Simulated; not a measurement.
```yaml
crystal:
  lattice:
    - [3.50401, 0.00000, 0.00000]
    - [-1.75201, 3.03456, 0.00000]
    - [0.00000, 0.00000, 25.29632]
  atoms:
    - { symbol: Ta, position: [0.66667, 0.33333, 0.33322] }
    - { symbol: Ta, position: [0.33333, 0.66667, 0.66656] }
    - { symbol: Ta, position: [0.00000, 0.00000, 0.99989] }
    - { symbol: Se, position: [0.33333, 0.66667, 0.26692] }
    - { symbol: Se, position: [0.00000, 0.00000, 0.60025] }
    - { symbol: Se, position: [0.66667, 0.33333, 0.93358] }
    - { symbol: Se, position: [0.66667, 0.33333, 0.06620] }
    - { symbol: Se, position: [0.33333, 0.66667, 0.39953] }
    - { symbol: Se, position: [0.00000, 0.00000, 0.73286] }
```

Space group R3m; a cell that goes back to a database of computed crystals (as listed there, or changed since), not necessarily the ambient phase.

Computed with Kohn-Sham DFT of a periodic cell, RPBE, built-in PAW.

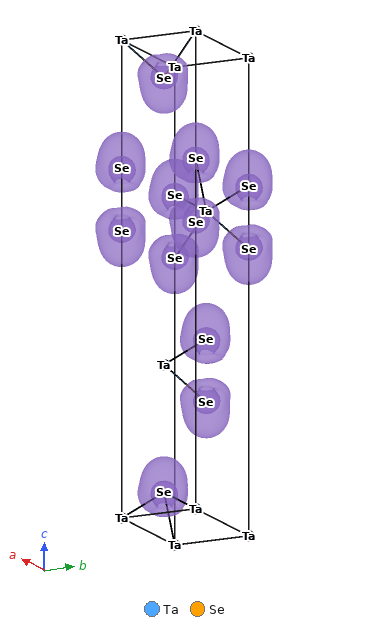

TaSe2. Isosurface of the ELF at 0.7 (purple), seen at an oblique angle. Core shells and regions of very low density are left out. Sticks mark near contacts.

In a PAW calculation such maps are meaningful between the atoms, not at the nuclei.

Question: Describe the localisation domains.

Answer: The surface consists of six regions wrapped around Se (the valence shell of each), counted in one cell of 9 atoms. Regions shared between cells count once. Along the contacts the grid gives the following. Ta–Se (2.63 Å): the ELF is about 0.55 at the midpoint.

Question: Does the calculation make it a metal, or give it a gap?

Answer: It has no gap at the Fermi level in this calculation; for some compounds with open d or f shells that is a failure of the functional, or of the magnetic order tried, and not a property.

Cost: a run of the RPBE cell relaxation behind this (3 atoms in its input) took 2.9 min on one thread of Intel Xeon at 2.3 GHz, with a peak memory of 0.51 GiB. Launch command: `dft run input.yaml --threads 1 --pin off --max-ram 3584MiB --backend cpu --events-out ev --progress --plain --runs-dir out`. The host was shared, so the time is rough. The program was a development build.
